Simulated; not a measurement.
# CuMo₁₂S₂₆: geometry relaxation (part 4 of 4)

Continued. System: CuMo₁₂S₂₆ (defect cell, 39 atoms in the cell). Method: DFT PBE, scalar-relativistic, plane waves, PAW, spin-polarised; cutoff 420 eV, 2×2×2 k-mesh, Gaussian smearing of 0.01 eV, collinear spins. The structure derives from a Materials Project entry. It belongs to a series of runs on one base structure; here: Cu on a Mo site (a), charge +0, atoms relaxed at the host's cell.

Trajectory as extended XYZ, continued
```
39
Lattice="-1.5926 -6.4364 -7.4383 -4.7778 4.5974 -7.4383 6.3704 1.8390 -7.4383" Properties=species:S:1:pos:R:3:forces:R:3 step=2 energy=-89579.63433 accepted=F
Cu   -3.1852   -1.8390  -14.8816    0.0000   0.0000   0.0000
Mo    0.1016   -1.8550  -14.8816   -0.4396  -0.1718  -0.0007
Mo   -0.0369   -3.5819   -7.4433    0.3686  -0.2948  -0.0007
Mo   -1.5582    1.0115  -14.8817   -0.3347  -0.3504   0.0007
Mo   -1.5947   -0.9186   -7.4432    0.0625   0.0994  -0.0014
Mo   -3.2498    1.7590   -7.4433    0.0710   0.4666  -0.0007
Mo    3.1870   -1.8376  -14.8815    0.0549  -0.1038  -0.0014
Mo    1.5929    0.9172  -14.8815   -0.1174   0.0044  -0.0014
Mo    1.5961   -0.8958   -7.4433    0.1368  -0.0969   0.0005
Mo   -0.0222    3.6691  -14.8816    0.0156   0.1669   0.0005
Mo    0.0625    1.7631   -7.4434   -0.1361   0.4650   0.0007
Mo   -0.0969   -0.0162   -0.0050    0.4708  -0.1147   0.0007
Mo    3.2039    1.8241   -7.4433   -0.1523  -0.0700   0.0005
S     3.1852    0.0000  -13.3157    0.0000   0.0000   0.0076
S     0.0067   -1.7820   -5.8544   -0.1365  -0.1458  -0.0962
S     1.5399    2.7358  -13.2927    0.1946  -0.0453  -0.0962
S    -1.5926    0.9226   -5.8925   -0.0425   0.0110   0.0532
S    -0.0317    5.4788  -13.2848    0.1379   0.1393  -0.1700
S     1.6386   -2.7928  -13.2927   -0.0580   0.1912  -0.0962
S    -1.6097    2.8049  -13.2848    0.0517  -0.1891  -0.1700
S     1.6414    0.9111   -5.8465   -0.1896   0.0498  -0.1700
S    -4.8239   -2.7874  -13.3680    0.0221   0.0113   0.0552
S    -1.5444   -2.7839  -13.3680   -0.0208   0.0135   0.0552
S     4.7805   -2.7600  -13.3308    0.0308   0.0313   0.0532
S    -0.0027   -0.0015  -13.3308    0.0118  -0.0423   0.0532
S    -3.1872    0.0544  -13.3680   -0.0012  -0.0248   0.0552
S    -3.1852   -1.8390   -9.0090    0.0000   0.0000  -0.0086
S     0.0065   -1.7820   -9.0321   -0.1374  -0.1458   0.0961
S     1.5400    2.7356  -16.4705    0.1950  -0.0461   0.0961
S    -1.5927    0.9225   -8.9941   -0.0430   0.0102  -0.0532
S     4.7461    0.8814   -9.0402    0.1384   0.1397   0.1707
S     1.6387   -2.7925  -16.4705   -0.0576   0.1919   0.0961
S     3.1680   -1.7925   -9.0402    0.0518  -0.1897   0.1707
S     1.6414    0.9111   -9.0402   -0.1902   0.0500   0.1707
S    -3.2312    3.6490   -8.9568    0.0220   0.0115  -0.0546
S     0.0481    3.6526   -8.9568   -0.0209   0.0133  -0.0546
S    -1.5899   -4.5988   -8.9941    0.0303   0.0321  -0.0532
S    -0.0025   -0.0016  -16.4324    0.0127  -0.0423  -0.0532
S    -3.1873    0.0543  -16.3952   -0.0011  -0.0248  -0.0546
39
Lattice="-1.5926 -6.4364 -7.4383 -4.7778 4.5974 -7.4383 6.3704 1.8390 -7.4383" Properties=species:S:1:pos:R:3:forces:R:3 step=3 energy=-89579.76414
Cu   -3.1852   -1.8390  -14.8816    0.0000   0.0000  -0.0001
Mo    0.0475   -1.8515  -14.8817    0.0514  -0.0043  -0.0001
Mo   -0.0129   -3.6305   -7.4433   -0.0220   0.0466  -0.0001
Mo   -1.5775    0.9600  -14.8816    0.0164   0.0479   0.0001
Mo   -1.5946   -0.9154   -7.4433    0.0094  -0.0118   0.0000
Mo   -3.2198    1.8041   -7.4433   -0.0294  -0.0423  -0.0001
Mo    3.1897   -1.8392  -14.8816   -0.0149  -0.0023   0.0000
Mo    1.5901    0.9157  -14.8816    0.0055   0.0141   0.0000
Mo    1.5936   -0.9133   -7.4433    0.0154   0.0216   0.0002
Mo   -0.0058    3.6757  -14.8816   -0.0264   0.0025   0.0002
Mo    0.0276    1.8056   -7.4433    0.0333  -0.0381   0.0001
Mo   -0.0426   -0.0072   -0.0050   -0.0497  -0.0098   0.0001
Mo    3.1900    1.8350   -7.4433    0.0110  -0.0241   0.0002
S     3.1852    0.0000  -13.3173    0.0000   0.0000  -0.0004
S    -0.0003   -1.8174   -5.8694   -0.0134  -0.0053  -0.0037
S     1.5740    2.7474  -13.3077    0.0113  -0.0089  -0.0037
S    -1.5961    0.9263   -5.8855   -0.0031   0.0121  -0.0053
S    -0.0094    5.5049  -13.3078    0.0040   0.0113  -0.0081
S     1.6114   -2.7690  -13.3077    0.0021   0.0142  -0.0037
S    -1.5983    2.7726  -13.3078    0.0078  -0.0092  -0.0081
S     1.6077    0.9173   -5.8695   -0.0118  -0.0022  -0.0081
S    -4.7981   -2.7706  -13.3394   -0.0025  -0.0003  -0.0093
S    -1.5719   -2.7700  -13.3394    0.0015  -0.0020  -0.0093
S     4.7854   -2.7588  -13.3238    0.0120  -0.0034  -0.0053
S    -0.0042   -0.0065  -13.3238   -0.0089  -0.0087  -0.0053
S    -3.1855    0.0237  -13.3394    0.0010   0.0023  -0.0093
S    -3.1852   -1.8390   -9.0077    0.0000   0.0000   0.0004
S    -0.0005   -1.8174   -9.0172   -0.0136  -0.0054   0.0036
S     1.5742    2.7473  -16.4555    0.0115  -0.0090   0.0036
S    -1.5962    0.9262   -9.0011   -0.0032   0.0119   0.0052
S     4.7683    0.9075   -9.0170    0.0041   0.0114   0.0080
S     1.6115   -2.7688  -16.4555    0.0021   0.0145   0.0036
S     3.1795   -1.8248   -9.0170    0.0079  -0.0092   0.0080
S     1.6077    0.9173   -9.0170   -0.0119  -0.0022   0.0080
S    -3.2055    3.6658   -8.9854   -0.0024  -0.0002   0.0095
S     0.0206    3.6664   -8.9854    0.0014  -0.0020   0.0095
S    -1.5849   -4.5977   -9.0011    0.0119  -0.0032   0.0052
S    -0.0040   -0.0065  -16.4394   -0.0087  -0.0087   0.0052
S    -3.1855    0.0236  -16.4238    0.0010   0.0022   0.0095
39
Lattice="-1.5926 -6.4364 -7.4383 -4.7778 4.5974 -7.4383 6.3704 1.8390 -7.4383" Properties=species:S:1:pos:R:3:forces:R:3 step=4 energy=-89579.76496
Cu   -3.1852   -1.8390  -14.8816    0.0000   0.0000  -0.0001
Mo    0.0521   -1.8526  -14.8817   -0.0016  -0.0025   0.0000
Mo   -0.0143   -3.6260   -7.4433    0.0029  -0.0001   0.0000
Mo   -1.5759    0.9633  -14.8816   -0.0035   0.0040   0.0000
Mo   -1.5951   -0.9152   -7.4433    0.0027   0.0003   0.0000
Mo   -3.2230    1.8006   -7.4433   -0.0014   0.0026   0.0000
Mo    3.1901   -1.8390  -14.8816   -0.0011  -0.0024   0.0000
Mo    1.5901    0.9152  -14.8816   -0.0016   0.0022   0.0000
Mo    1.5942   -0.9126   -7.4433    0.0006   0.0006   0.0000
Mo   -0.0067    3.6759  -14.8816   -0.0009   0.0002   0.0000
Mo    0.0296    1.8026   -7.4433    0.0052   0.0010   0.0000
Mo   -0.0463   -0.0075   -0.0050   -0.0017  -0.0050   0.0000
Mo    3.1903    1.8342   -7.4433    0.0002  -0.0009   0.0000
S     3.1852    0.0000  -13.3171    0.0000   0.0000   0.0010
S    -0.0017   -1.8154   -5.8688   -0.0020  -0.0003   0.0009
S     1.5730    2.7452  -13.3072    0.0013  -0.0016   0.0009
S    -1.5970    0.9273   -5.8861   -0.0009   0.0022   0.0022
S    -0.0102    5.5052  -13.3074   -0.0006   0.0027   0.0008
S     1.6138   -2.7688  -13.3072    0.0007   0.0019   0.0009
S    -1.5976    2.7732  -13.3074    0.0026  -0.0008   0.0008
S     1.6079    0.9165   -5.8691   -0.0020  -0.0019   0.0008
S    -4.8002   -2.7717  -13.3419    0.0011   0.0008  -0.0004
S    -1.5699   -2.7712  -13.3419   -0.0013   0.0006  -0.0004
S     4.7867   -2.7585  -13.3244    0.0024  -0.0003   0.0022
S    -0.0046   -0.0077  -13.3244   -0.0015  -0.0019   0.0022
S    -3.1855    0.0260  -13.3419    0.0001  -0.0014  -0.0004
S    -3.1852   -1.8390   -9.0078    0.0000   0.0000  -0.0010
S    -0.0018   -1.8155   -9.0177   -0.0020  -0.0003  -0.0009
S     1.5732    2.7451  -16.4560    0.0013  -0.0016  -0.0009
S    -1.5971    0.9272   -9.0005   -0.0009   0.0023  -0.0022
S     4.7676    0.9078   -9.0174   -0.0006   0.0027  -0.0008
S     1.6138   -2.7686  -16.4560    0.0007   0.0019  -0.0009
S     3.1802   -1.8243   -9.0174    0.0026  -0.0009  -0.0008
S     1.6078    0.9165   -9.0174   -0.0020  -0.0018  -0.0008
S    -3.2075    3.6647   -8.9830    0.0012   0.0009   0.0004
S     0.0226    3.6652   -8.9830   -0.0013   0.0006   0.0004
S    -1.5837   -4.5974   -9.0005    0.0024  -0.0003  -0.0022
S    -0.0044   -0.0077  -16.4388   -0.0015  -0.0019  -0.0022
S    -3.1855    0.0260  -16.4213    0.0002  -0.0015   0.0004
```

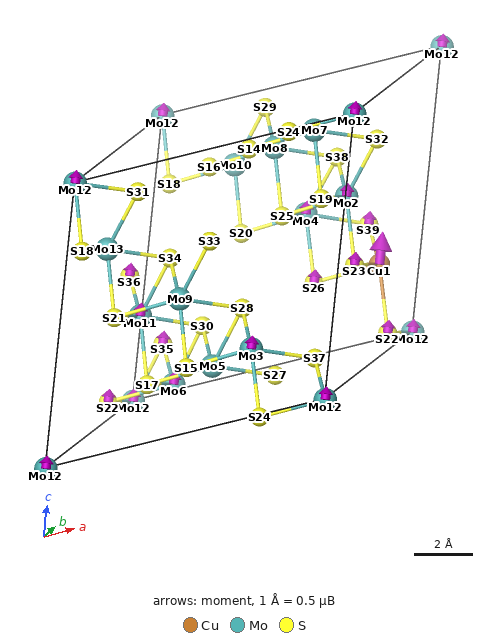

*Magnetic moments of the sites as pink arrows (ball-and-stick view of the cell of the calculation, seen slightly off an axis; atoms are numbered from 1 in the order of the input); small moments hardly show. The run is collinear, so the axis drawn is arbitrary.*

Site moments: Cu1 (0.58 μB); Mo2, Mo3, Mo4, Mo6, Mo11, Mo12 (0.23 μB); S22, S23, S26, S35, S36, S39 (0.23 μB). They are counted near the atoms and needn't add up to the moment of the cell.

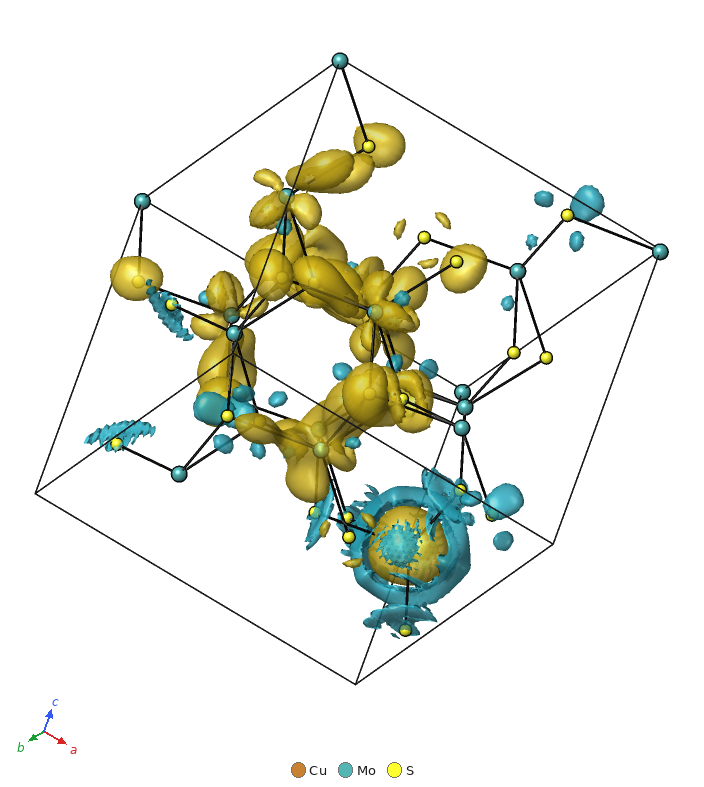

*Isosurfaces of the spin density at +0.004 (yellow) and −0.004 e/Å³ (cyan), seen at an oblique angle. Sticks mark near contacts. The outline is the calculation cell.*

The largest spin moments sit on Cu: +0.6 μB in one cell of 39 atoms. The cell of the calculation (39 atoms) carries 5.0 μB net. The fields are those of the smooth PAW valence density.

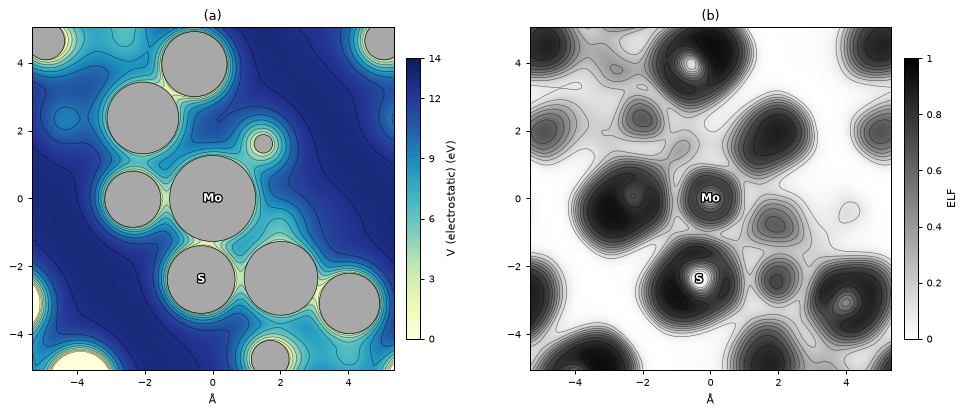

*(a) electrostatic potential (local pseudopotential plus Hartree) felt by an electron; (b) electron localisation function on the (010) plane of the calculation cell. Grey discs, where drawn, cover atomic cores.*

The section cuts through Mo and S sites. Mo–S (2.42 Å): the ELF is about 0.45 at the midpoint. The strong features right at Mo lie inside the PAW spheres (semicore, d or f shells) and say nothing about bonding. Outside the cores the potential energy rises away from the atoms and is highest about 2.2 Å from the nearest atoms; outside the discs it spans about 13 eV, and its zero is arbitrary.

The run was set up as follows.

Input
```yaml
crystal:
  lattice:
    - [-1.5925883304, -6.4363691089, -7.4383322291]
    - [-4.7777649912, 4.5974065063, -7.4383322291]
    - [6.3703533216, 1.8389626025, -7.4383322291]
  atoms:
    - { symbol: Cu, position: [0.923299155, 0.7694530011, 0.3079145396], spin: 2.0 }
    - { symbol: Mo, position: [0.8463760781, 0.5386837704, 0.6156068473] }
    - { symbol: Mo, position: [0.6925299242, 0.0771453088, 0.2309914627] }
    - { symbol: Mo, position: [0.6156068473, 0.8463760781, 0.5386837704] }
    - { symbol: Mo, position: [0.4617606934, 0.3848376165, 0.1540683857] }
    - { symbol: Mo, position: [0.2309914627, 0.6925299242, 0.0771453088] }
    - { symbol: Mo, position: [0.7694530011, 0.3079145396, 0.923299155] }
    - { symbol: Mo, position: [0.5386837704, 0.6156068473, 0.8463760781] }
    - { symbol: Mo, position: [0.3848376165, 0.1540683857, 0.4617606934] }
    - { symbol: Mo, position: [0.3079145396, 0.923299155, 0.7694530011] }
    - { symbol: Mo, position: [0.1540683857, 0.4617606934, 0.3848376165] }
    - { symbol: Mo, position: [0.0002222319, 0.0002222319, 0.0002222319] }
    - { symbol: Mo, position: [0.0771453088, 0.2309914627, 0.6925299242] }
    - { symbol: S, position: [0.5199438424, 0.3660976885, 0.904559227] }
    - { symbol: S, position: [0.4430207655, 0.1353284578, 0.2122515347] }
    - { symbol: S, position: [0.2891746116, 0.6737899962, 0.8276361501] }
    - { symbol: S, position: [0.2122515347, 0.4430207655, 0.1353284578] }
    - { symbol: S, position: [0.0584053808, 0.9814823039, 0.7507130731] }
    - { symbol: S, position: [0.8276361501, 0.2891746116, 0.6737899962] }
    - { symbol: S, position: [0.3660976885, 0.904559227, 0.5199438424] }
    - { symbol: S, position: [0.1353284578, 0.2122515347, 0.4430207655] }
    - { symbol: S, position: [0.9814823039, 0.7507130731, 0.0584053808] }
    - { symbol: S, position: [0.904559227, 0.5199438424, 0.3660976885] }
    - { symbol: S, position: [0.7507130731, 0.0584053808, 0.9814823039] }
    - { symbol: S, position: [0.5968669193, 0.5968669193, 0.5968669193] }
    - { symbol: S, position: [0.6737899962, 0.8276361501, 0.2891746116] }
    - { symbol: S, position: [0.6599867719, 0.506140618, 0.0446021565] }
    - { symbol: S, position: [0.583063695, 0.2753713873, 0.3522944642] }
    - { symbol: S, position: [0.4292175411, 0.8138329257, 0.9676790796] }
    - { symbol: S, position: [0.3522944642, 0.583063695, 0.2753713873] }
    - { symbol: S, position: [0.1984483103, 0.1215252334, 0.8907560026] }
    - { symbol: S, position: [0.9676790796, 0.4292175411, 0.8138329257] }
    - { symbol: S, position: [0.506140618, 0.0446021565, 0.6599867719] }
    - { symbol: S, position: [0.2753713873, 0.3522944642, 0.583063695] }
    - { symbol: S, position: [0.1215252334, 0.8907560026, 0.1984483103] }
    - { symbol: S, position: [0.0446021565, 0.6599867719, 0.506140618] }
    - { symbol: S, position: [0.8907560026, 0.1984483103, 0.1215252334] }
    - { symbol: S, position: [0.7369098488, 0.7369098488, 0.7369098488] }
    - { symbol: S, position: [0.8138329257, 0.9676790796, 0.4292175411] }
  host:
    lattice:
      - [1.5925883304, 0.9194813013, 7.4383322291]
      - [-1.5925883304, 0.9194813013, 7.4383322291]
      - [0.0, -1.8389626025, 7.4383322291]
    atoms:
      - { symbol: Mo, position: [0.9997777681, 0.9997777681, 0.9997777681] }
      - { symbol: S, position: [0.4031330807, 0.4031330807, 0.4031330807] }
      - { symbol: S, position: [0.2630901512, 0.2630901512, 0.2630901512] }
basis:
  ecutwfc: 420
  xc_grid: 2
kpoints:
  mp_grid: { grid: [2, 2, 2], shift: [0.5, 0.5, 0.5] }
hamiltonian:
  xc: pbe
scf:
  occupations: { method: gaussian, width: 0.01 }
output:
  forces: true
  stress: false
  eigenvalues: true
  populations: true
  charged_corrections: { defect_position: [0.92329915, 0.769453, 0.30791454] }
  write_density: true
  write_potential: true
  elf: true
  volumetric_format: npy
magnetization:
  spin_polarized: true
relax:
  adjacent_minimum: "off"
  f_tol: 0.025
  max_steps: 45
```

Launch command:
```bash
dft run input.yaml --threads 4 --pin off --max-ram 10240MiB --backend cpu --events-out ev --progress --plain --runs-dir out
```

Summary

- outcome: converged
- electrons treated: 343
- free energy: −89579.7650 eV
- Fermi energy: 7.745 eV
- gap on the k-point mesh: 0.13 eV
- net moment of the cell: 5.00 μB
- integrated absolute moment: 5.27 μB
- final volume: 849.60 Å³
- largest force (length of the vector) at the end: 0.005 eV/Å
- hardware: 4 threads of AMD EPYC (Zen 3), 189 GiB of memory available, shared host
- wall time: 10 min (CPU time 27 min)
- peak memory: 3.5 GiB
